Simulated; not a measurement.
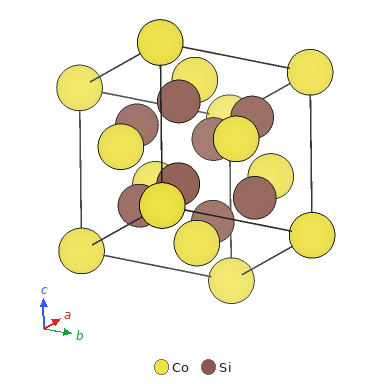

The crystal in a spheres-only representation, seen from a general direction. Thin lines show the drawn cell (a repeat of the simulation cell), with boundary atoms drawn in all their periodic places.

What is this?

- The structure is one of CoSi₂.
- Strictly the space group is R-3m (No. 166, within 0.01 Å). It is a distorted form of a face-centred cubic structure, space group Fm-3m (No. 225) within 0.25 Å: fluorite (CaF₂ type).
- It has 12 atoms to the cell (4 Co, 8 Si).
- Around each Co lie eight Si in a cubic arrangement. The Si atoms are each bonded to four Co in a tetrahedral arrangement.

It goes back to a structure based on an entry of the Materials Project. The cell was then strained or its atoms displaced on purpose. It was the input of a calculation with the program.

At this level of theory the run's own cell isn't at rest (stretched, at -6 GPa), so its distances can differ from those at equilibrium, the more so the softer the solid.

The r2SCAN single point behind this (3 atoms in its input) took 23 s on 8 threads of Intel Xeon at 2.1 GHz (Emerald Rapids), with a peak memory of 0.67 GiB. The host was shared with other jobs. The program was a development build.
